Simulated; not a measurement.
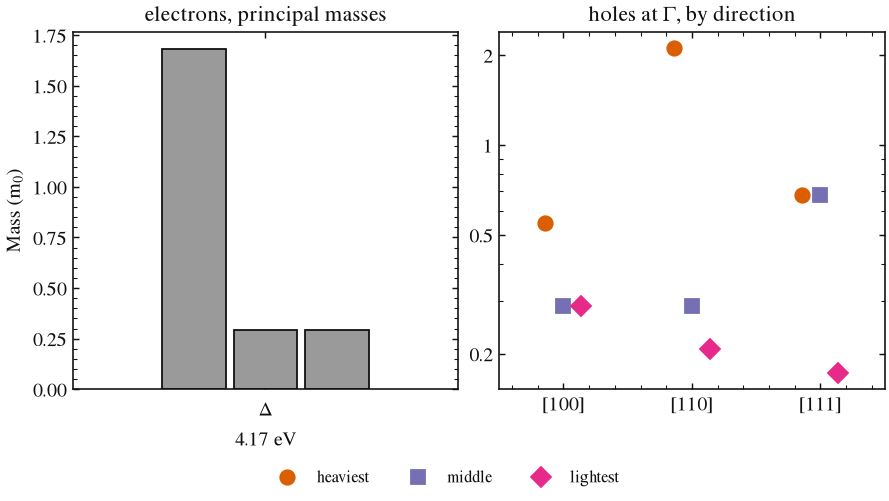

Effective masses at the band extrema of diamond-type C, space group Fd-3m, 2 atoms in the primitive cell, in a cell relaxed beforehand (cubic a = 3.532 Å), in units of the free-electron mass, from finite differences of the levels. Left, the three principal masses of each conduction valley, with its energy above the valence top; right, the masses of the bands that meet at the valence top. Δ is the valley on the line from Γ to X.

Level of theory: LDA, all-electron LAPW, no spin polarisation, no spin-orbit coupling, 12×12×12 k mesh.

### What are the masses of the lowest valley?

It lies at Δ, 4.17 eV above the valence top, with one mass of 1.68 and two of 0.291. Its 6 equivalent valleys give a density-of-states mass N^(2/3) (m1 m2 m3)^(1/3) = 1.72, and averaged over them a conductivity mass 3/(1/m1 + 1/m2 + 1/m3) = 0.401.

### How do the hole masses depend on direction?

Along [100] 0.547, 0.29 and 0.29; along [110] 2.11, 0.29 and 0.208; along [111] 0.682, 0.682 and 0.172.

LDA, GGA and most meta-GGA functionals understate gaps. At ambient pressure diamond is metastable; the stable form of carbon is graphite. Without spin-orbit coupling the bands that meet at the top aren't the heavy and light holes of experiment. An understated gap makes light masses too light.

Time and hardware: a run of the calculation behind this (2 atoms in its input) took 3.4 s (wall time) on one thread of Arm Neoverse V2, with a peak memory of 0.23 GiB. Launch command: `dft run input.yaml --threads 1 --pin off --max-ram 3072MiB --backend cpu --events-out ev --progress --plain --runs-dir out`. The host was shared, and the program was a development build.
